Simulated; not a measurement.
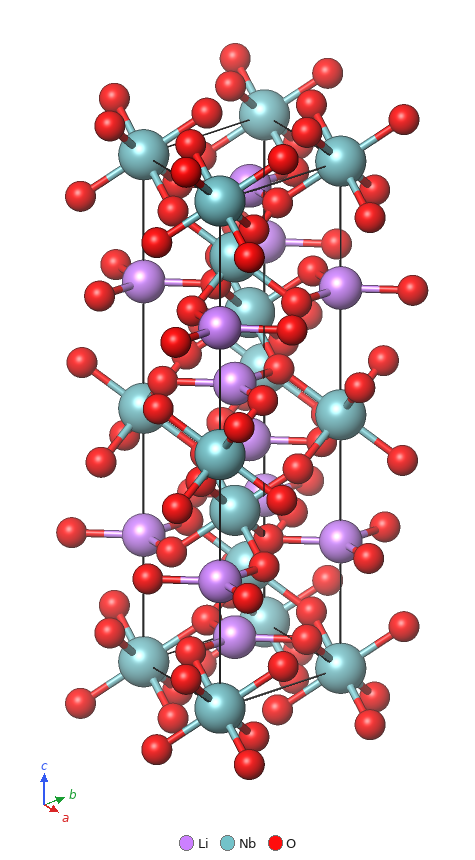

Crystal structure, ball-and-stick style, seen slightly off an axis. The edges of the conventional unit cell are marked. A few atoms beyond the faces are included. Cell: a = 5.024 Å, b = 5.024 Å, c = 13.251 Å, α = 90.00°, β = 90.00°, γ = 120.00°.

Summary of the structure:

- Chemical formula LiNbO3.
- The symmetry is that of R-3c (No. 167), on a rhombohedral (trigonal R) lattice.
- It has 30 atoms to the cell (6 Li, 6 Nb, 18 O).
- About every Li there are three O in a trigonal planar arrangement at about 1.8 Å. The coordination shell of Nb holds six O in an octahedral arrangement at about 1.9 Å. Each O atom is coordinated by two Nb and one Li (about 1.9 Å to Nb, 1.8 Å to Li).
- The bonds build a three-dimensional framework.

Starting structure: a structure based on an entry of the Crystallography Open Database. It was relaxed at fixed volume with DFT LDA, scalar-relativistic, plane waves, PAW.

At this level of theory the run's own cell isn't at rest (compressed, at 12 GPa), so its distances can differ from those at equilibrium, the more so the softer the solid.

Timing: a run of the LDA fixed-volume relaxation behind this (10 atoms in its input) took 17 s (wall time) on 2 threads of virtual AMD Turin (Zen 5), with a peak memory of 0.48 GiB. Command: `dft run input.yaml --threads 2 --pin off --max-ram 5120MiB --backend cpu --events-out ev --progress --plain --runs-dir out`. The host was shared with other jobs. The program was a development build.
